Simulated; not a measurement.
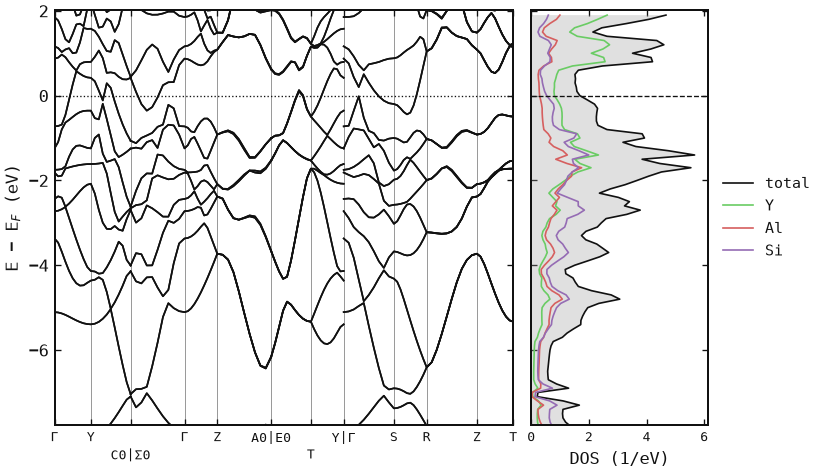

Band structure and density of states. Energies are counted from the Fermi level. The partial curves are projected on Löwdin-orthogonalised atomic shells.

This input was run:

```
crystal:
  lattice:
    - [2.0022518378, -5.1576832241, 0.0]
    - [2.0022518378, 5.1576832241, 0.0]
    - [0.0, 0.0, 5.7231955457]
  atoms:
    - { symbol: "Y", position: [0.6948721768, 0.3051278232, 0.75] }
    - { symbol: "Y", position: [0.3051278232, 0.6948721768, 0.25] }
    - { symbol: Al, position: [0.0, 0.0, 0.5] }
    - { symbol: Al, position: [0.0, 0.0, 0.0] }
    - { symbol: Si, position: [0.4011398038, 0.5988601962, 0.75] }
    - { symbol: Si, position: [0.5988601962, 0.4011398038, 0.25] }
basis:
  ecutwfc: 420
kpoints:
  mp_grid: { grid: [10, 10, 6] }
  band_path:
    path:
      - [[0.0, 0.0, 0.0], [-0.5, 0.5, 0.0], [-0.28767629, 0.71232371, 0.0]]
      - [[0.28767629, 0.28767629, 0.0], [0.0, 0.0, 0.0], [0.0, 0.0, 0.5], [0.28767629, 0.28767629, 0.5]]
      - [[-0.28767629, 0.71232371, 0.5], [-0.5, 0.5, 0.5], [-0.5, 0.5, 0.0]]
      - [[0.0, 0.0, 0.0], [0.0, 0.5, 0.0], [0.0, 0.5, 0.5], [0.0, 0.0, 0.5], [-0.5, 0.5, 0.5]]
    npoints: 10
hamiltonian:
  xc: pbe
scf:
  occupations: { method: gaussian, width: 0.1 }
output:
  forces: true
  stress: true
  eigenvalues: true
  populations: true
  dos: { projected: true, de: 0.02 }
  bader: false
  write_density: true
  write_potential: true
  elf: true
  volumetric_format: npy
magnetization:
  noncollinear: true
  spin_orbit: true
```

Run as:
```bash
dft run input.yaml --threads 1 --pin off --max-ram 2560MiB --backend cpu --events-out ev --progress --plain --runs-dir out
```

### Metal, semiconductor or insulator?

A metal: bands cross the Fermi level along this path.

### On which lines of the path do bands cross the Fermi level?

Bands cross the Fermi level on Γ–Y, Y–C0, Σ0–Γ, E0–T, T–Y, Γ–S and S–R, and not on Γ–Z, Z–A0, R–Z and Z–T.

Timing: the PBE single point with spin-orbit coupling behind this (6 atoms in its input) took 3.1 min of wall time on one thread of Intel Xeon Platinum 8124M (Skylake/Cascade Lake), with a peak memory of 1.3 GiB. The host was shared with other jobs. The program was a development build.
